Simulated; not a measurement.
GeI2 (slab)

```xyz
6
Lattice="4.2156 0.0000 0.0000 -2.1078 3.6508 0.0000 0.0000 0.0000 24.5462" Properties=species:S:1:pos:R:3 pbc="T T T"
I     2.1078    1.2169    4.5001
Ge    0.0000    0.0000    6.2615
I     0.0000    2.4339    8.0232
I     1.6394    1.2169   11.8531
Ge    3.7472    0.0000   13.6146
I    -0.4684    2.4339   15.3763
```

The calculation used DFT PBE+D3(BJ), scalar-relativistic, plane waves, PAW.

**What will maps of the valence pseudo-density and electron localisation function show?**

Ge–I (3.00 Å): ρ is about 0.26 e/Å³ halfway; the ELF is about 0.50 at the midpoint and 0.40 at its lowest between the atoms.

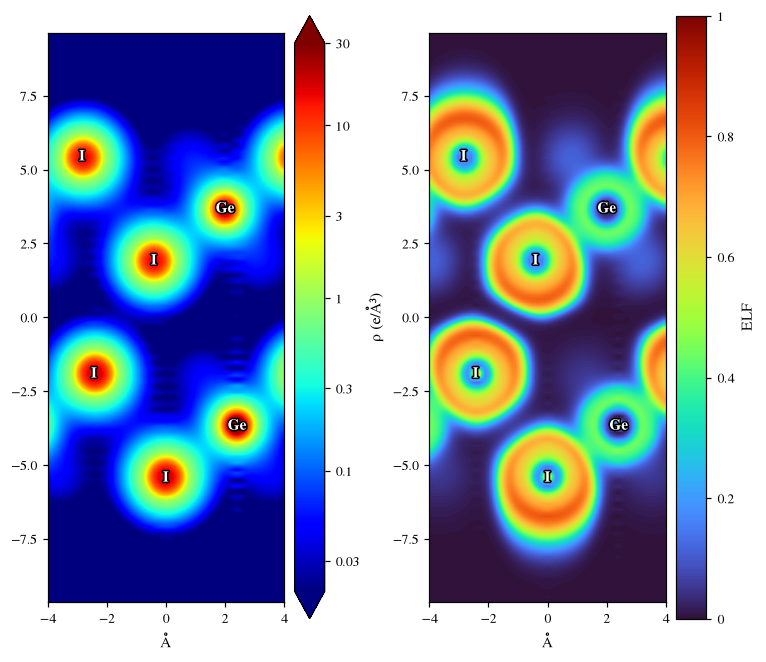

Computed valence pseudo-density and electron localisation function on the (110) plane of the calculation cell, a cut from vacuum to vacuum, in this order. 

The density is the valence pseudo-density of a PAW calculation; it isn't the true density close to the nuclei.

The PBE+D3(BJ) single point behind this (6 atoms in its input) took 1.9 min of wall time on one thread of Intel Xeon Platinum 8175M (Skylake/Cascade Lake), with a peak memory of 0.93 GiB. The host was shared with other jobs. The program was a development build.
